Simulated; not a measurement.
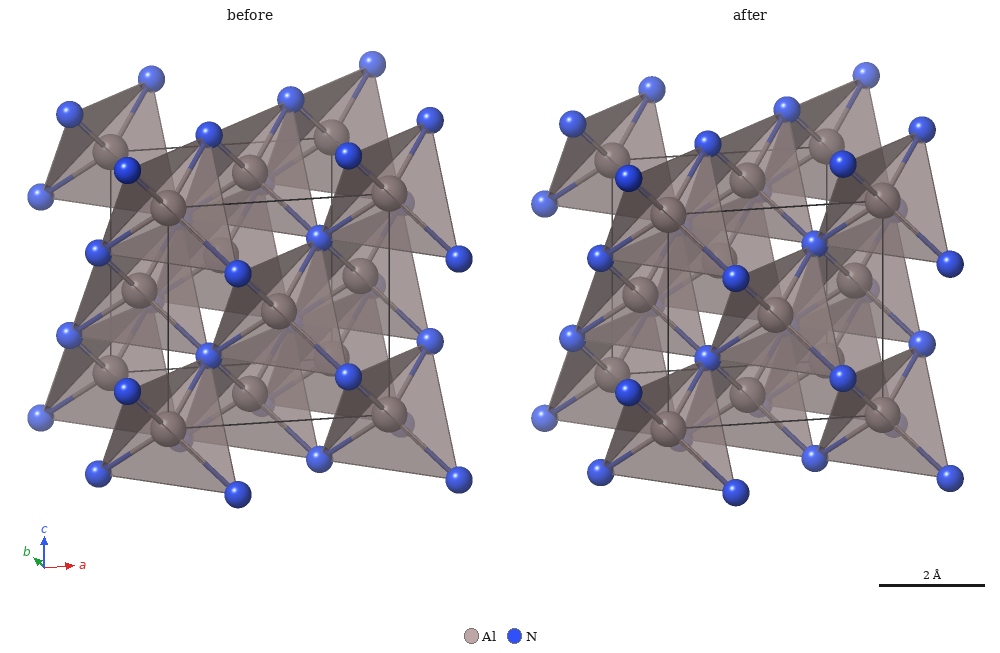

Left: a symmetric starting cell of AlN. Right: the same structure after one change, at the same scale. A polyhedral model of the conventional cell (4 times the calculation's cell), seen slightly off an axis. Lengths and directions refer to the drawn axes.

Theory: DFT PBEsol, scalar-relativistic, plane waves, PAW. Set-up: plane-wave cutoff 420 eV; k-point mesh 10 × 10 × 10; occupations gaussian; smearing width 0.02 eV; no spin polarisation.

> Which change leads from the left to the right?

All lengths are scaled by −3.0 % (volume −8.9 %), the atoms keeping their fractional coordinates. No relaxation follows. The starting cell wasn't computed here and needn't be at equilibrium, so the pressure needn't be due to the change alone.

> And its effect?

The pressure is 24.1 GPa (not all of it need come from the change, since the unchanged cell can be under pressure at this level too). All forces vanish by symmetry. Some distances before and after: Al–N 1.891 → 1.834 Å. The space group stays F-43m (No. 216).

Time and hardware: the PBEsol single point behind this (2 atoms in its input) needed 0.52 s of wall time on one thread (processor not recorded). Launch command: `dft run input.yaml --threads 1 --pin off --max-ram 1331MiB --backend cpu --events-out ev --progress --plain --runs-dir out`. The program was a development build.
